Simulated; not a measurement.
**BN: phonon calculation**

System: BN (2 atoms in the cell).
Method: DFT PBE, scalar-relativistic, plane waves, PAW, no spin polarisation.

The structure derives from a Materials Project entry. It belongs to a series of runs on one base structure; here: zone-centre phonons at 4 GPa.

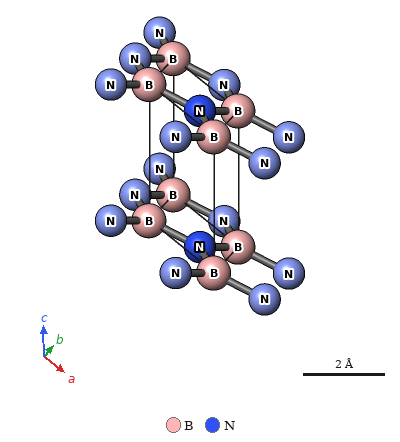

The structure as given in the input (ball-and-stick view of the cell of the calculation, seen slightly off an axis; neighbours outside the cell are drawn fainter). Near neighbours in the crystal (not all of them lie inside the picture): B has 3 N at 1.45 Å; N has 3 B at 1.45 Å.

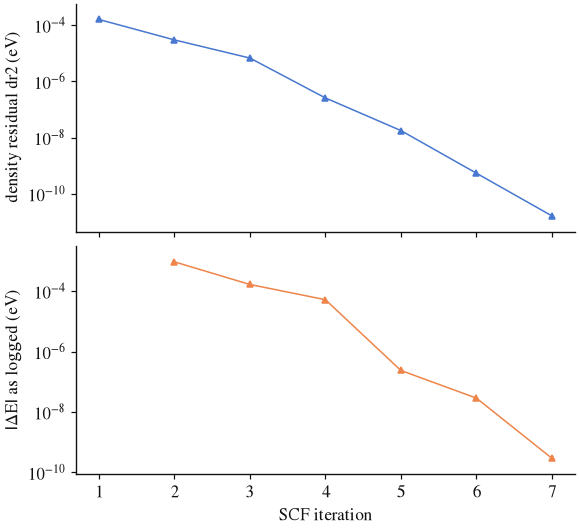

Convergence of the self-consistent field: density residual dr2 and size of the energy change against the SCF iteration. The residual falls at every step.

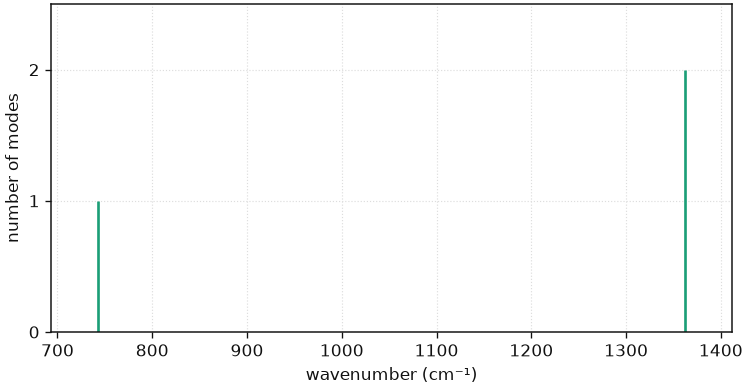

Optical phonons at the zone centre (no LO–TO term); neighbouring modes closer than 3 cm⁻¹ are counted in one stick. 3 modes from 743 to 1362 cm⁻¹, none imaginary.

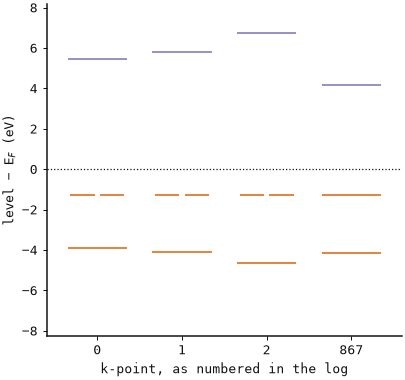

Kohn–Sham levels near the Fermi level (dotted) at the few k-points that the log prints; levels within 0.02 eV of each other stand side by side. Among these points the highest filled and lowest empty levels are 5.44 eV apart; the gap on the full mesh, 4.18 eV, has an edge at a point that isn't printed.

These pictures come from the run below.

Input:
```yaml
crystal:
  lattice:
    - [2.4944435807, 0.0008109741, -0.2070147887]
    - [-1.2392956659, 2.1647715733, 0.2074438769]
    - [-0.9825861978, -0.8779443474, 3.2738396223]
  atoms:
    - { symbol: B, position: [0.9911310982, 0.9914701221, -0.0060129649] }
    - { symbol: "N", position: [0.6570179018, 0.3244138779, 0.9928179649] }
basis:
  ecutwfc: 420
kpoints:
  mp_grid: { grid: [12, 12, 12] }
hamiltonian:
  xc: pbe
scf:
  occupations: { method: fixed }
output:
  eigenvalues: true
phonons:
  method: dfpt
  dielectric: true
  rigid_motions: translations
  eigenvectors: true
```

Run as:
```bash
dft run input.yaml --threads 1 --pin off --max-ram 3072MiB --backend cpu --events-out ev --progress --plain --runs-dir out
```

The program's output:
```
Engine: dft, aarch64-unknown-linux-gnu
Pseudopotentials: kind: paw
Pseudopotential: B, paw, valence charge 3, recommended cutoff 420 eV (normal), B.paw
Pseudopotential: N, paw, valence charge 5, recommended cutoff 420 eV (normal), N.paw
Functional definition: PBE
  parameter kappa = 0.804
  parameter beta = 0.06672455060314922
  exchange = pbe_x(kappa = kappa, mu = beta*pi^2/3)
  correlation = pbe_c(beta = beta)
Crystal: 2 atoms, lattice volume = 17.470 Å³
Basis set: ecut = 420 eV, 347 PW (Γ), exchange–correlation on 36×36×48 points (8 copies of the dense FFT grid, shifted against one another)
Bands: 8, of which v1, the nominal top of the filled ones, is band 4 counted from 1 (3 counted from 0)
Symmetry: 1 space group operations
k-points: 868 of 1728 (time reversal used)
Non-local potential: B, projectors of the file, l = 0: 2, l = 1: 2, l = 2: 1
Non-local potential: N, projectors of the file, l = 0: 2, l = 1: 2, l = 2: 1
PAW form: soft (Blöchl's): semilocal exchange-correlation on the pseudo side does not see the compensation charge
PAW one-centre angular grid: B, 110 points (default); XC on 64 Gauss nodes
PAW one-centre angular grid: N, 110 points (default); XC on 64 Gauss nodes
Initial density: superposition of atomic densities (neutral atoms: chi_scale 0, normalization atom), corrected by the library's trained network
Initial wavefunctions: pseudopotential atomic-orbital guess
Functional: x = pbe(κ = 0.804, μ = 0.2195149727645171), c = pbe(β = 0.06672455060314922)
SCF iter   1: F=—  HF=-542.391245 eV  |F-HF|=—  |Δ(HF+E_count)|=         —  Δρ=1.64e-3  dr2=1.60e-4  ethr=1.77e-3  ⟨swp⟩=4.0  Hψ=39396  notcnv=0  defer=1422
preconditioner: auto → none  [insulator: Δε(μ)=4.173 eV  Ē_g=18.736 eV  n_scr=2 (ndim 8)  ℏωp=25.1 eV  f_vac=0.000  ε∞_Penn≈2.8]
SCF iter   2: F=—  HF=-542.392179 eV  |F-HF|=—  |Δ(HF+E_count)|=   9.34e-4  Δρ=8.53e-4  dr2=2.99e-5  ethr=2.00e-6  ⟨swp⟩=2.0  Hψ=19103  notcnv=0  defer=1729
SCF iter   3: F=—  HF=-542.392345 eV  |F-HF|=—  |Δ(HF+E_count)|=   1.66e-4  Δρ=4.08e-4  dr2=6.76e-6  ethr=3.73e-7  ⟨swp⟩=2.0  Hψ=11258  notcnv=0  defer=1560
SCF iter   4: F=—  HF=-542.392397 eV  |F-HF|=—  |Δ(HF+E_count)|=   5.21e-5  Δρ=4.82e-5  dr2=2.58e-7  ethr=8.46e-8  ⟨swp⟩=2.0  Hψ=12000  notcnv=0  defer=1459
SCF iter   5: F=—  HF=-542.392398 eV  |F-HF|=—  |Δ(HF+E_count)|=   2.36e-7  Δρ=1.53e-5  dr2=1.78e-8  ethr=3.22e-9  ⟨swp⟩=2.4  Hψ=10617  notcnv=0
SCF iter   6: F=—  HF=-542.392398 eV  |F-HF|=—  |Δ(HF+E_count)|=   2.87e-8  Δρ=2.56e-6  dr2=5.41e-10  ethr=2.22e-10  ⟨swp⟩=2.1  Hψ=10278  notcnv=0
SCF iter   7: F=-542.392398 eV  HF=-542.392398 eV  |F-HF|=3.85e-11  |Δ(HF+E_count)|=  2.92e-10  Δρ=4.01e-7  dr2=1.64e-11  ethr=1.25e-12  ⟨swp⟩=7.0  Hψ=37340  notcnv=0
SCF 1 converged in 7 iterations: F = -542.392398 eV  dr2 = 1.64e-11
  greatest PAW one-centre occupation: 0.798 electrons in one spin orbital (limit 2), on the N atom at site 1 (counted from 0), in its partial waves of l = 0
NSCF: frozen V_eff on 3 k-points
DFPT response loops at Γ: preconditioner auto → none (the input reference at scf.mixing.eps_inf says where Resta's filter doesn't serve); β = 0.50; Broyden in place of MSR1
SCF converged after 7 iterations
Free energy (F): -542.392398 eV
Harris-Foulkes:  -542.392398 eV  (|F-HF|=3.85e-11)
Internal energy: -542.392398 eV  (E = F + TS)
E sigma→0 (E₀):  -542.392398 eV
Fermi energy:    5.061898 eV
--- Per-component energies (eV) ---
  E_band       = -16.360357
  E_kinetic    = 183.569329
  E_local      = -331.339227  (includes V_loc(G=0)·N_el)
  E_nonlocal   = 57.848092
  E_hartree    = 105.448898
  E_xc         = -92.264853
  E_vxc        = -114.480813  (∫ρ·V_xc dr)
  E_paw        = -206.829802  (= ΣΔE_a)
  E_vpaw       = -22.855631  (= ΣTr[D̂ρ^β])
  E_aug_tail   = 0.000101  (compensation charges beyond the density's cutoff)
  E_ewald      = -258.824936
  E_smearing   = -0.000000  (= −TS)
  E_closure    = 0.000000  (closes the sum)
  Σ components = -542.392398   (vs F -542.392398, Δ=0.00e0)
--- Band table (eV; the first three rows and the last of 868) ---
  k-point 0: bands = ["-12.7639", "1.1584", "3.7803", "3.7804", "10.5205", "16.7731", "16.7735", "18.2540"]
  k-point 1: bands = ["-12.7410", "0.9480", "3.7788", "3.7789", "10.8713", "16.7668", "16.7672", "18.2283"]
  k-point 2: bands = ["-12.6773", "0.4239", "3.7734", "3.7734", "11.7987", "16.7486", "16.7489", "18.1502"]
  k-point 867: bands = ["-9.4407", "-3.7196", "0.9184", "3.8034", "9.2419", "14.9364", "19.6631", "23.3364"]
--- Phonons (Γ-DFPT): 6 representative perturbations + reference, on 868 of 1728 k-points (Σ response iterations 18) ---
  k mesh reduced under 1 symmetry operation, with k and −k counted as one. Each operation leaves every solved perturbation unchanged. A smaller set is not used because the run's symmetry group and k mesh have no further operation
  ASR residual: 2.239e-4 → 0.000e0 eV/Å²; symmetrization residual: 1.114e-6 eV/Å²
  ASR residual per site (eV/Å²): 8.18e-5 2.24e-4
  Γ frequencies (cm⁻¹): 0.00 0.00 0.00 743.07 1362.42 1362.43
  ε∞ (high-frequency dielectric tensor):
        4.867621     0.008301    -0.172744
        0.008301     4.877034     0.100507
       -0.172747     0.100508     2.799398
  ε⁰ (static dielectric tensor: ions relaxed, cell fixed):
        6.677384     0.013649    -0.283642
        0.013650     6.692874     0.165043
       -0.283645     0.165045     3.282189
  ε⁰ − ε∞ (ionic part):
        1.809763     0.005349    -0.110898
        0.005349     1.815840     0.064537
       -0.110898     0.064537     0.482791
  softest optical mode at Γ: 743.07 cm⁻¹; the repairs (sum rule, projections) moved no ω² at Γ by more than (2.14 cm⁻¹)²
  Born effective charges Z* (e; rows j = field, columns β = displacement):
    site 0:
         2.69108    0.00777   -0.16071
         0.00777    2.69990    0.09353
        -0.16074    0.09354    0.76801
    site 1:
        -2.69108   -0.00777    0.16071
        -0.00777   -2.69990   -0.09353
         0.16074   -0.09354   -0.76801
  Z* charge neutrality: 2.758e-5 e pre-enforcement
  k-mesh period / interband length: 30.0 Å / 1.38 Å = 21.84 at k = (-0.5000, -0.5000, -0.5000), direct gap 5.439 eV — 14 or more, which is no proof of convergence
  optical modes at Γ without the LO–TO term, one row a degenerate level:
      ω (cm⁻¹)  modes    IR ((D/Å)²/amu)
        743.07      1             2.1278
       1362.42      1            27.6558
       1362.43      1            27.6561
  optical modes at Γ + LO–TO along q̂ = [1.0000, 0.0000, 0.0000]:
      ω (cm⁻¹)  modes    IR ((D/Å)²/amu)
        743.23      1             2.1294
       1362.43      1            27.6560
       1595.38      1            27.6544
  optical modes at Γ + LO–TO along q̂ = [0.0000, 1.0000, 0.0000]:
      ω (cm⁻¹)  modes    IR ((D/Å)²/amu)
        743.13      1             2.1284
       1362.42      1            27.6560
       1595.92      1            27.6554
  optical modes at Γ + LO–TO along q̂ = [0.0000, 0.0000, 1.0000]:
      ω (cm⁻¹)  modes    IR ((D/Å)²/amu)
        802.05      1             2.1451
       1362.43      1            27.6561
       1366.76      1            27.6386
```

File optical_modes.tsv:
```
# format = dft-optical-modes/1
# cell_volume_ang3 = 1.7470257151735275e1
# eps_inf = 4.867620986849323e0 8.300536751927975e-3 -1.727438975305105e-1 8.300782193836202e-3 4.877034241017779e0 1.0050653062390538e-1 -1.727471420513717e-1 1.0050786695412556e-1 2.7993978713364673e0
# One row of degenerate optical modes each, rigid motions of the cell and of its bodies left out; wavenumber_inv_cm is that of the modes' mean omega^2, negative where that is. nan stands for what is not given.
# A row whose q is 0 0 0 is without the LO-TO term; the others hold that term of the approach to the zone centre along q, a Cartesian unit vector.
# oscillator_strength: the sum of Re conj(p) p^T over the row's modes, p that of Z* e/sqrt(mass) over the atoms, about the cell's centre of mass, e the mode's unit eigenvector; ir_intensity: its trace, 23.0708 in its unit to 1 in that of the other. The rows at q 0 0 0 hold the undamped dielectric function at nu cm^-1, of a cell of V A^3: eps_inf + (4.92064e7/V) sum oscillator_strength/(nu_row |nu_row| - nu^2). That is of the vibrations: a cell of net charge Q e and mass M amu holds -(4.92064e7/V) Q^2/(M nu^2) besides, of its free fall, and where the turns of a body are left out the sum lacks their strength.
# q_x	q_y	q_z	wavenumber_inv_cm	degeneracy	ir_intensity[(D/angstrom)^2/amu]	oscillator_strength_xx[e^2/amu]	oscillator_strength_xy[e^2/amu]	oscillator_strength_xz[e^2/amu]	oscillator_strength_yy[e^2/amu]	oscillator_strength_yz[e^2/amu]	oscillator_strength_zz[e^2/amu]
0e0	0e0	0e0	7.430734973385887e2	1	2.1278194594008446e0	6.301464752500508e-4	-3.66760806026073e-4	7.588600756221965e-3	2.1346384391584188e-4	-4.416752992004951e-3	9.138646917683912e-2
0e0	0e0	0e0	1.3624190587588396e3	1	2.7655839500979525e1	7.743700172640964e-1	-5.658846187399614e-1	-9.161469798306872e-2	4.135302175797693e-1	6.694906476659794e-2	1.0838814390287018e-2
0e0	0e0	0e0	1.362431475518666e3	1	2.765608285687498e1	4.1619027251066393e-1	5.706530123803454e-1	-6.979840275874183e-3	7.824422675097931e-1	-9.570302677507213e-3	1.1705744582357366e-4
1e0	0e0	0e0	7.432340093024255e2	1	2.1294304279761183e0	2.697439082266586e-4	-2.405210087185787e-4	4.976617871629989e-3	2.1446399296028772e-4	-4.437472409888715e-3	9.181569883467464e-2
1e0	0e0	0e0	1.3624271348024345e3	1	2.7655960491565622e1	6.529644045854809e-10	-2.7944853740159987e-5	-1.3500010767173866e-6	1.1959531715280545e0	5.777586400268644e-2	2.791121375590261e-3
1e0	0e0	0e0	1.5953761684373762e3	1	2.7654350897713613e1	1.1909206916888195e0	4.670098696816516e-3	-9.598120537327424e-2	1.8313412463326395e-5	-3.763824957117541e-4	7.735520802684811e-3
0e0	1e0	0e0	7.431277236913292e2	1	2.1283641749855877e0	6.311429463976697e-4	-2.3994867153758493e-4	7.600615042187566e-3	9.12239696272781e-5	-2.889610812654763e-3	9.153132321172874e-2
0e0	1e0	0e0	1.3624233519647687e3	1	2.765596083307865e1	1.190541064709302e0	-2.7800196949361803e-5	-9.88245802240858e-2	6.491594228310088e-10	2.3076421932060088e-6	8.203243000989164e-3
0e0	1e0	0e0	1.5959160524116128e3	1	2.765541680919111e1	1.822859431083395e-5	4.6693817028447444e-3	2.180276791773031e-4	1.1960947243146913e0	5.58493122675474e-2	2.6077748002317717e-3
0e0	0e0	1e0	8.020458745161435e2	1	2.145095292794941e0	2.4589212337047454e-3	-1.431087414895473e-3	1.4850369786623878e-2	8.328901149820735e-4	-8.642886570287453e-3	8.968708707566182e-2
0e0	0e0	1e0	1.3624313424775453e3	1	2.765607217768982e1	3.0297931344636775e-1	5.209603872465902e-1	1.8231975778187955e-5	8.957698200347907e-1	3.1349127614141796e-5	1.0971209123004145e-9
0e0	0e0	1e0	1.366761607138983e3	1	2.7638574346770575e1	8.857522015699373e-1	-5.151276669973369e-1	-1.0587453926512298e-1	2.995832387837053e-1	6.157354653975924e-2	1.2655252840166938e-2
```

Summary:

- outcome: converged
- space group (tolerance 0.01 Å): R3m (160)
- electrons treated: 8
- free energy: −542.3924 eV
- Fermi energy: 5.062 eV
- gap on the k-point mesh: 4.18 eV
- ε∞ (xx, yy, zz): 4.87, 4.88, 2.80
- Born charges (mean of the diagonal): B1 (2.05 e); N2 (−2.05 e)
- hardware: 1 thread of Arm Neoverse V1, 24 GiB of memory available, shared host
- wall time: 91 s
- peak memory: 0.66 GiB
